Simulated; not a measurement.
System: wurtzite AlAs, space group P6_3mc, 4 atoms in the cell, relaxed with r2SCAN; a = 4.006 Å, c = 6.586 Å (hexagonal axes). Starting point: PBE, built-in PAW set, no spin polarisation, no spin-orbit coupling, 6×6×2 k mesh, 420 eV cutoff, fixed occupations. Many-body step: G0W0 with empty bands 273, screening cutoff 120 eV and frequency treatment contour deformation.

In PBE the smallest gap over these k points is 1.76 eV, with direct gaps of 1.78 eV at Γ, 2.66 eV at M and 3.08 eV at A.

Q: What does G0W0 give?

A: Over the k points that were corrected, the smallest gap goes from 1.76 eV in PBE (Γ to M) to 2.43 eV in G0W0 (Γ to M), a change of +0.67 eV (+38 %). Counted from the valence top, the lowest empty level moves by +0.83 eV at Γ, +0.67 eV at M and +0.88 eV at A; over the 11 points that were corrected the shifts run from +0.59 to +0.88 eV: a spread of 0.29 eV on a mean of 0.75 eV, so one scissor shift doesn't describe this level. Only two empty levels a point were corrected, so a higher one could drop under them. The top filled level also moves against the valence top, by −0.10 eV at K. Down to 2.6 eV under the top, the filled levels drop by about 0.04 eV more for each eV of depth, so the valence band is stretched by about 4 %.

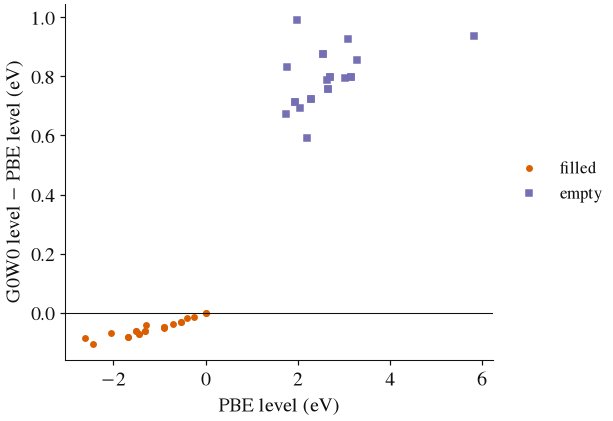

Change of each level from PBE to G0W0 against its PBE energy, both sets counted from their own valence top.

| k point | PBE direct gap (eV) | G0W0 direct gap (eV) |
| --- | --- | --- |
| Γ | 1.78 | 2.61 |
| M | 2.66 | 3.39 |
| A | 3.08 | 3.99 |

The k mesh is coarse (spacing up to 0.48 Å⁻¹), so the values aren't converged. Spin-orbit coupling is left out, which matters for As. The usual form of AlAs is zincblende. Bands, cutoffs and mesh are finite, so these values aren't at the basis limit.

Time and hardware: the run behind this (4 atoms in its input) took 6.9 min (wall time) on 2 threads of Arm Neoverse N1, with a peak memory of 0.83 GiB. Launch command: `dft run input.yaml --threads 2 --pin off --max-ram 2211MiB --backend cpu --events-out ev --progress --plain --runs-dir out`. The host was shared, so the time is rough. The program was a development build.
